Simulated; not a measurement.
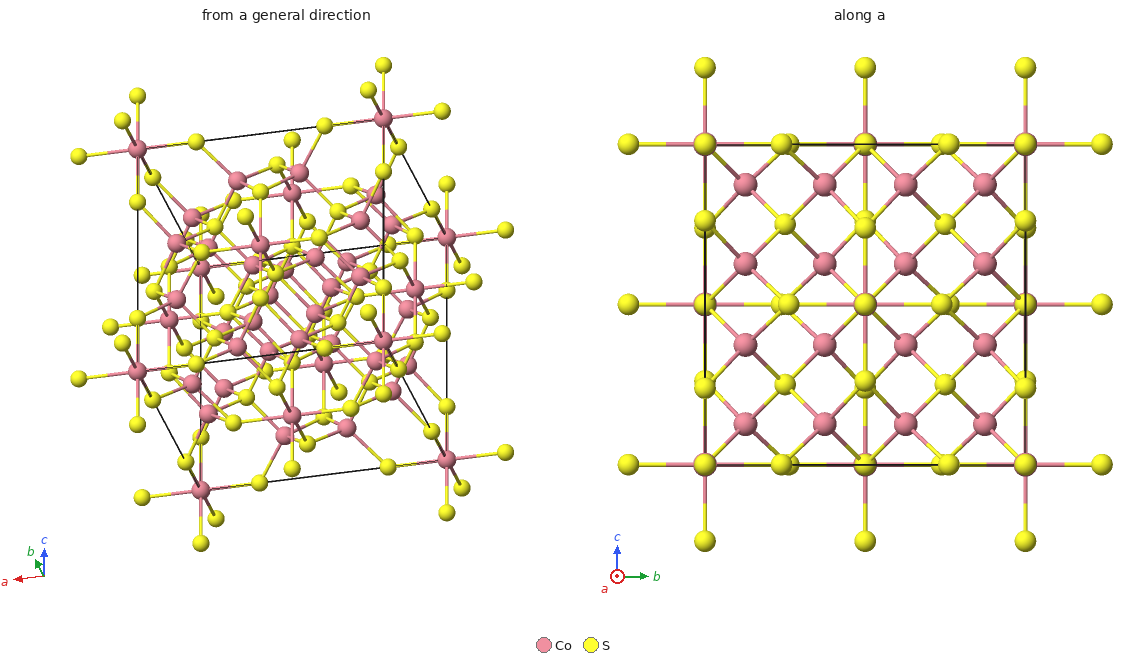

We look at a ball-and-stick model of the crystal from a general direction and along the a axis. The wireframe shows the conventional unit cell. A few atoms beyond the faces are included.

The cell measures a = 9.72 Å, b = 9.72 Å, c = 9.72 Å, α = 90.00°, β = 90.00°, γ = 90.00°.

A stick is drawn for Co–S up to 2.74 Å (cut-off distances).

The composition is Co9S8.

Which of the Bravais lattices applies?

Answer. Face-centred cubic.

Describe the bonded network.

Answer. The bonds build a three-dimensional framework.

It goes back to a structure listed in the Materials Project. Earlier steps of the study may have refined or changed the cell and positions. A calculation with the program used it as input.

Time and hardware: the PBE single point behind this (17 atoms in its input) took 68 s of wall time on one thread of Arm Neoverse V1, with a peak memory of 0.83 GiB. The host was shared with other jobs. The program was a development build.
